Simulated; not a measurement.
## Geometry relaxation of Li3As (part 1 of 2)

System: Li3As (P6₃/mmc, 8 atoms in the cell).
Method: DFT PBEsol, scalar-relativistic, plane waves, PAW, no spin polarisation.

The structure derives from an entry of the Crystallography Open Database.

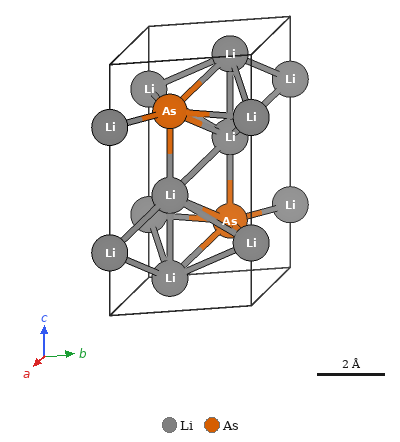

Figure 1. The starting structure (ball-and-stick view of the cell of the calculation, seen slightly off an axis).

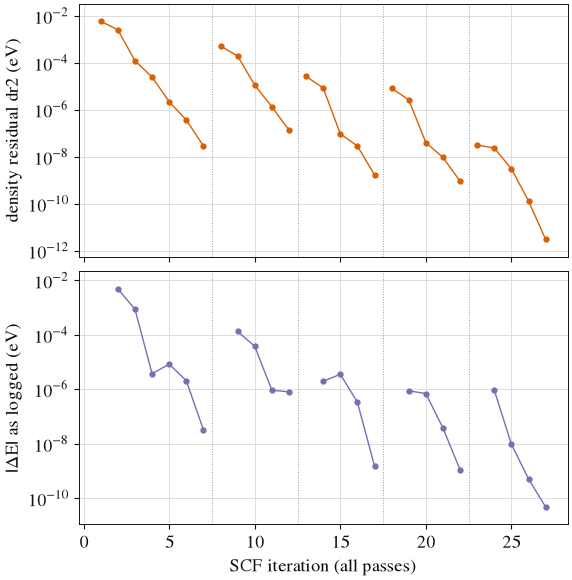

Figure 2. Convergence of the self-consistent field: density residual dr2 and size of the energy change against the SCF iteration. The dotted lines part the SCF passes of the relaxation: geometry steps, rejected trials and re-solves on a re-selected basis. The 5 passes take 5 to 7 iterations each, 27 in all.

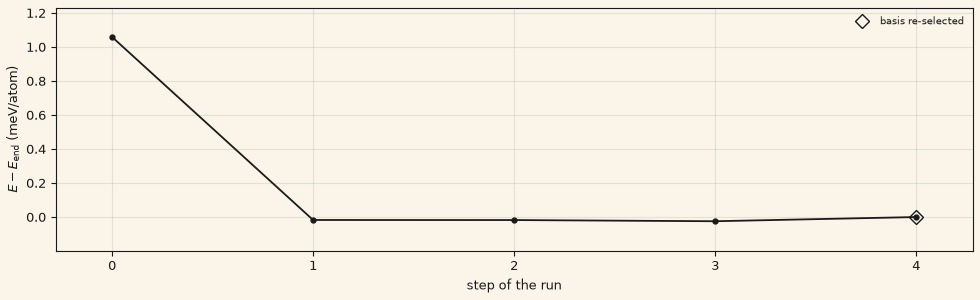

Figure 3. Progress of the relaxation, step by step (the first geometry is step 0 here and step 1 in the log).

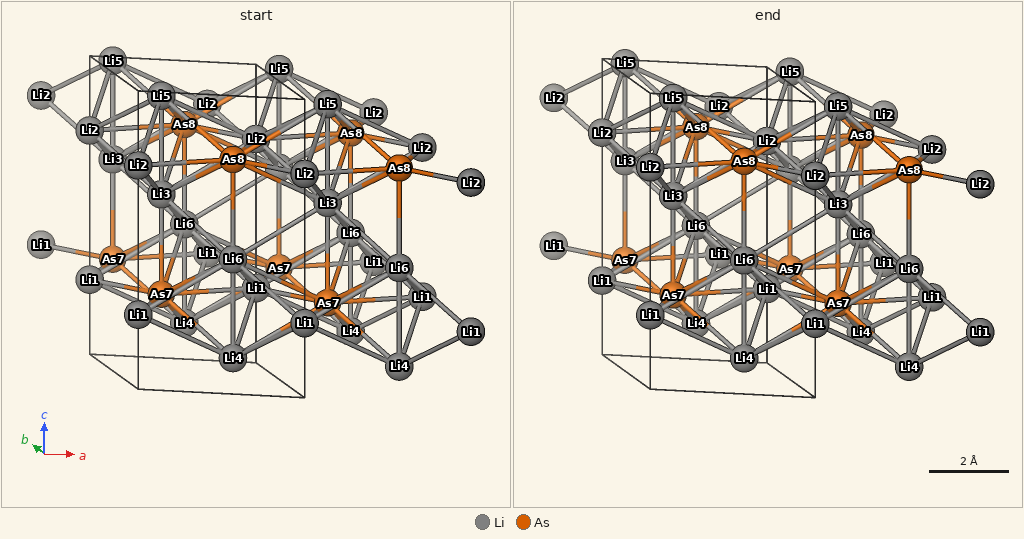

Figure 4. Before (left) and after (right) the relaxation, at one scale (ball-and-stick view of the cell of the calculation, repeated 2 × 2 × 1, seen slightly off an axis). No atom moves by more than 0.005 Å relative to the cell. The drawn cell changes as follows: a = b 4.364 → 4.329 Å (−0.8 %), c 7.792 → 7.728 Å (−0.8 %); the volume changes by −2.4 %. Distances before and after: Li1–Li4 2.830 → 2.807 Å, Li3–As8 2.830 → 2.807 Å, Li3–Li6 2.844 → 2.821 Å, Li3–Li5 2.577 → 2.555 Å. The space group stays P6_3/mmc (No. 194). Over 3 geometry steps the energy falls by 1.1 meV per atom. The largest force component goes from 0.0066 to under 0.0001 eV/Å. The pressure goes from −0.85 to 0.00 GPa. A last SCF at the same geometry on a re-selected plane-wave basis shifts the energy by +0.0 meV per atom. (Atoms are counted from 1 in the order of the input.)

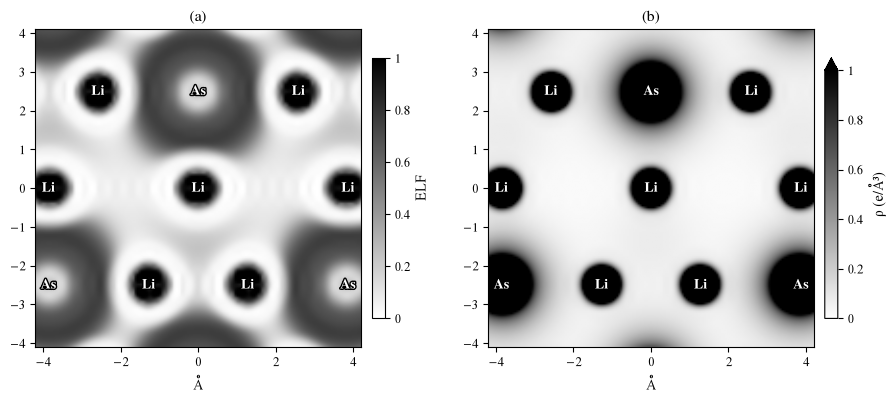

Figure 5. (a) electron localisation function; (b) valence charge density (pseudo) on the (110) plane of the conventional cell. The section cuts through Li and As sites. Li–As (2.50 Å): ρ at the midpoint is about 0.29 e/Å³; the ELF is about 0.75 at the midpoint. Li–Li (2.56 Å): ρ is about 0.06 e/Å³ halfway; the ELF is about 0.15 at the midpoint. Li–As (2.59 Å): ρ is about 0.26 e/Å³ halfway; the ELF is about 0.75 at the midpoint. Li–Li (2.81 Å): ρ at the midpoint is about 0.06 e/Å³; the ELF is about 0.20 at the midpoint. Away from the nuclei the density in this plane falls to 0.02 e/Å³ at its lowest. The strong features right at Li lie inside the PAW spheres (semicore, d or f shells) and say nothing about bonding. In a PAW calculation such maps are meaningful between the atoms, not at the nuclei.

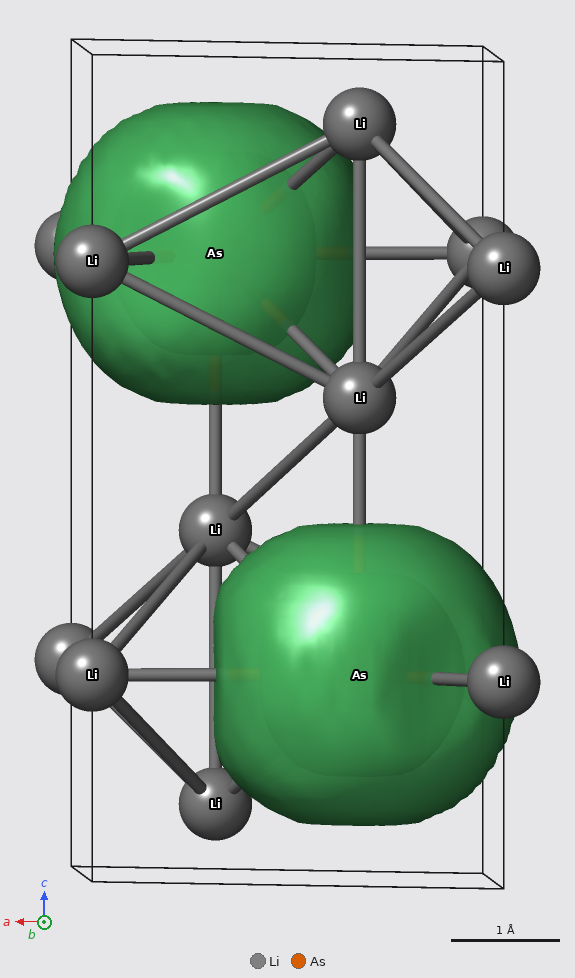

Figure 6. Isosurface of the ELF at 0.7 (green), seen at an oblique angle. Only the valence region is drawn (cores and ρ < 0.01 e/Å³ removed). Sticks mark near contacts. The outline is the cell set on symmetry axes. Profiles from the grid: Li–As (2.50 Å): the ELF is about 0.75 at the midpoint. Li–Li (2.56 Å): the ELF is about 0.15 at the midpoint.

These pictures come from the run below.

Input file
```yaml
crystal:
  lattice:
    - [4.364316628, 0.0, 0.0]
    - [-2.182158314, 3.77960907, 0.0]
    - [0.0, 0.0, 7.7918538618]
  atoms:
    - { symbol: Li, position: [0.0, 0.0, 0.25] }
    - { symbol: Li, position: [0.0, 0.0, 0.75] }
    - { symbol: Li, position: [0.3333333333, 0.6666666667, 0.5846324291] }
    - { symbol: Li, position: [0.6666666667, 0.3333333333, 0.0846324291] }
    - { symbol: Li, position: [0.3333333333, 0.6666666667, 0.9153675709] }
    - { symbol: Li, position: [0.6666666667, 0.3333333333, 0.4153675709] }
    - { symbol: As, position: [0.3333333333, 0.6666666667, 0.25] }
    - { symbol: As, position: [0.6666666667, 0.3333333333, 0.75] }
basis:
  ecutwfc: 420
kpoints:
  mp_grid: { grid: [9, 9, 4] }
hamiltonian:
  xc: pbesol
scf:
  occupations: { method: gaussian, width: 0.02 }
output:
  forces: true
  stress: true
  eigenvalues: true
  write_density: true
  write_potential: true
  elf: true
  volumetric_format: npy
relax:
  adjacent_minimum: "off"
  f_tol: 0.005
  max_steps: 50
  cell: { stress_tol: 0.05 }
```

Launch command:
```bash
dft run input.yaml --threads 2 --pin off --max-ram 5120MiB --backend cpu --events-out ev --progress --plain --runs-dir out
```

The program's output
```
Engine: dft, aarch64-unknown-linux-gnu
Pseudopotentials: kind: paw
Pseudopotential: Li, paw, valence charge 3, recommended cutoff 420 eV (normal), Li.paw
Pseudopotential: As, paw, valence charge 15, recommended cutoff 420 eV (normal), As.paw
Functional definition: PBEsol
  exchange = pbesol_x
  correlation = pbesol_c
Crystal: 8 atoms, lattice volume = 128.530 Å³
Basis set: ecut = 420 eV, 2517 PW (Γ), exchange–correlation on 60×60×108 points (8 copies of the dense FFT grid, shifted against one another)
Bands: 32, of which v1, the nominal top of the filled ones, is band 24 counted from 1 (23 counted from 0)
Symmetry: 24 space group operations
Space group: P63/mmc (ITA 194), of the structure as read, at distance tolerance 5.0e-5 Å
k-points: 36 of 324
Non-local potential: Li, projectors of the file, l = 0: 3, l = 1: 2, l = 2: 1
Non-local potential: As, projectors of the file, l = 0: 2, l = 1: 2, l = 2: 3, l = 3: 1
PAW form: soft (Blöchl's): semilocal exchange-correlation on the pseudo side does not see the compensation charge
PAW frozen core: As, regenerated for the run's functional, and the local potential with it (the file was generated under x = pbe(κ = 0.804, μ = 0.2195149727645171), c = pbe(β = 0.06672455060314922))
PAW one-centre angular grid: Li, 110 points (default); XC on 64 Gauss nodes
PAW one-centre angular grid: As, 590 points (default); XC on 64 Gauss nodes
Initial density: superposition of atomic densities (neutral atoms: chi_scale 0, normalization atom), corrected by the library's trained network
Initial wavefunctions: pseudopotential atomic-orbital guess
Functional: x = pbesol(κ = 0.804, μ = 0.12345679012345678), c = pbesol(β = 0.046)
SCF iter   1: F=—  HF=-10849.740874 eV  |F-HF|=—  |Δ(HF+E_count)|=         —  Δρ=2.21e-3  dr2=5.82e-3  ethr=1.77e-3  ⟨swp⟩=6.6  Hψ=4861  notcnv=0  defer=1
preconditioner: auto → Resta (q_TF=auto, 2.315 Å⁻¹)  ε∞=3.6  [insulator: Δε(μ)=0.560 eV  Ē_g=8.104 eV  σ=0.020 eV  W_gap=1.00  n_scr=22 (ndim 8)  ℏωp=13.1 eV  f_vac=0.000  D(μ)=0.00/eV (n_scr^D=0)  ε∞_Penn≈3.6]
SCF iter   2: F=—  HF=-10849.736003 eV  |F-HF|=—  |Δ(HF+E_count)|=   4.87e-3  Δρ=1.18e-3  dr2=2.50e-3  ethr=1.21e-5  ⟨swp⟩=2.0  Hψ=2492  notcnv=0  defer=95
SCF iter   3: F=—  HF=-10849.735142 eV  |F-HF|=—  |Δ(HF+E_count)|=   8.61e-4  Δρ=3.43e-4  dr2=1.20e-4  ethr=5.21e-6  ⟨swp⟩=2.0  Hψ=2113  notcnv=0  defer=95
SCF iter   4: F=—  HF=-10849.735138 eV  |F-HF|=—  |Δ(HF+E_count)|=   3.73e-6  Δρ=1.26e-4  dr2=2.44e-5  ethr=2.50e-7  ⟨swp⟩=2.1  Hψ=1343  notcnv=0  defer=95
SCF iter   5: F=—  HF=-10849.735146 eV  |F-HF|=—  |Δ(HF+E_count)|=   8.32e-6  Δρ=3.36e-5  dr2=2.18e-6  ethr=5.08e-8  ⟨swp⟩=2.0  Hψ=1705  notcnv=0  defer=95
SCF iter   6: F=—  HF=-10849.735144 eV  |F-HF|=—  |Δ(HF+E_count)|=   2.06e-6  Δρ=1.73e-5  dr2=3.60e-7  ethr=4.54e-9  ⟨swp⟩=2.0  Hψ=1705  notcnv=0  defer=95
SCF iter   7: F=-10849.735144 eV  HF=-10849.735144 eV  |F-HF|=1.71e-8  |Δ(HF+E_count)|=   3.24e-8  Δρ=3.67e-6  dr2=2.87e-8  ethr=2.08e-10  ⟨swp⟩=11.8  Hψ=6705  notcnv=0
SCF 1 converged in 7 iterations: F = -10849.735144 eV  dr2 = 2.87e-8
  greatest PAW one-centre occupation: 1.000 electrons in one spin orbital (limit 2), on the Li atom at site 1 (counted from 0), in its partial waves of l = 0
relax step   1: F+E_penalty+E_count = -10849.73514414 eV  Δ(F+E_penalty+E_count) = +0.000e0 eV  max|allowed force component| = 6.634e-3 eV/Å  Δτ_max = 0.0000 Å  P = -0.853 GPa  Ω = 128.530 Å³  (7 SCF iters, dr2 threshold 1.00e-7 eV, accepted)
Crystal: 8 atoms, lattice volume = 125.338 Å³
Basis set: ecut = 420 eV, 2419 PW (Γ), exchange–correlation on 60×60×108 points (8 copies of the dense FFT grid, shifted against one another)
Initial density: handed on by an earlier stage of this run
Initial wavefunctions: those handed on with the density
iter 1 solved again at ethr=9.42e-7 eV; its pass at ethr=3.10e-3 eV (dr2=4.52e-4 eV) is discarded
SCF iter   1: F=—  HF=-10849.743926 eV  |F-HF|=—  |Δ(HF+E_count)|=         —  Δρ=5.84e-4  dr2=5.12e-4  ethr=9.42e-7  ⟨swp⟩=2.1  Hψ=5729  notcnv=0
preconditioner: auto → Resta (q_TF=auto, 2.325 Å⁻¹)  ε∞=3.6  [insulator: Δε(μ)=0.543 eV  Ē_g=8.223 eV  σ=0.020 eV  W_gap=1.00  n_scr=22 (ndim 8)  ℏωp=13.3 eV  f_vac=0.000  D(μ)=0.00/eV (n_scr^D=0)  ε∞_Penn≈3.6]
SCF iter   2: F=—  HF=-10849.743793 eV  |F-HF|=—  |Δ(HF+E_count)|=   1.32e-4  Δρ=3.25e-4  dr2=1.91e-4  ethr=9.42e-7  ⟨swp⟩=1.2  Hψ=1163  notcnv=0
SCF iter   3: F=—  HF=-10849.743756 eV  |F-HF|=—  |Δ(HF+E_count)|=   3.77e-5  Δρ=6.49e-5  dr2=1.10e-5  ethr=3.98e-7  ⟨swp⟩=2.5  Hψ=1680  notcnv=0
SCF iter   4: F=—  HF=-10849.743755 eV  |F-HF|=—  |Δ(HF+E_count)|=   9.20e-7  Δρ=2.45e-5  dr2=1.33e-6  ethr=2.28e-8  ⟨swp⟩=2.0  Hψ=1773  notcnv=0
SCF iter   5: F=-10849.743754 eV  HF=-10849.743754 eV  |F-HF|=3.76e-8  |Δ(HF+E_count)|=   7.99e-7  Δρ=9.37e-6  dr2=1.33e-7  ethr=1.67e-9  ⟨swp⟩=8.4  Hψ=8102  notcnv=0
SCF 2 converged in 5 iterations: F = -10849.743754 eV  dr2 = 1.33e-7
relax step   2: F+E_penalty+E_count = -10849.74375411 eV  Δ(F+E_penalty+E_count) = -8.610e-3 eV  max|allowed force component| = 1.024e-2 eV/Å  Δτ_max = 0.0016 Å  P = +0.026 GPa  Ω = 125.338 Å³  energy of the carried Pulay correction = +2.029e-4 eV  (5 SCF iters, dr2 threshold 8.00e-7 eV, accepted)
Crystal: 8 atoms, lattice volume = 125.373 Å³
Basis set: ecut = 420 eV, 2443 PW (Γ), exchange–correlation on 60×60×108 points (8 copies of the dense FFT grid, shifted against one another)
iter 1 solved again at ethr=5.29e-8 eV; its pass at ethr=3.10e-3 eV (dr2=2.54e-5 eV) is discarded
SCF iter   1: F=—  HF=-10849.743759 eV  |F-HF|=—  |Δ(HF+E_count)|=         —  Δρ=1.46e-4  dr2=2.58e-5  ethr=5.29e-8  ⟨swp⟩=2.0  Hψ=5402  notcnv=0
preconditioner: auto → Resta (q_TF=auto, 2.325 Å⁻¹)  ε∞=3.6  [insulator: Δε(μ)=0.557 eV  Ē_g=8.225 eV  σ=0.020 eV  W_gap=1.00  n_scr=22 (ndim 8)  ℏωp=13.3 eV  f_vac=0.000  D(μ)=0.00/eV (n_scr^D=0)  ε∞_Penn≈3.6]
SCF iter   2: F=—  HF=-10849.743761 eV  |F-HF|=—  |Δ(HF+E_count)|=   1.97e-6  Δρ=7.93e-5  dr2=8.38e-6  ethr=5.29e-8  ⟨swp⟩=1.0  Hψ=1154  notcnv=0
SCF iter   3: F=—  HF=-10849.743758 eV  |F-HF|=—  |Δ(HF+E_count)|=   3.53e-6  Δρ=6.84e-6  dr2=9.34e-8  ethr=1.75e-8  ⟨swp⟩=2.1  Hψ=1411  notcnv=0
SCF iter   4: F=—  HF=-10849.743757 eV  |F-HF|=—  |Δ(HF+E_count)|=   3.34e-7  Δρ=4.26e-6  dr2=2.81e-8  ethr=1.71e-11  ⟨swp⟩=6.7  Hψ=5565  notcnv=0
SCF iter   5: F=-10849.743757 eV  HF=-10849.743757 eV  |F-HF|=1.55e-10  |Δ(HF+E_count)|=   1.52e-9  Δρ=1.12e-6  dr2=1.67e-9  ethr=1.71e-11  ⟨swp⟩=4.0  Hψ=5707  notcnv=0
SCF 3 converged in 5 iterations: F = -10849.743757 eV  dr2 = 1.67e-9
```

The PBEsol cell relaxation behind this (8 atoms in its input) took 25 s of wall time on 2 threads of Arm Neoverse V2, with a peak memory of 0.46 GiB. The host was shared, and the program was a development build.
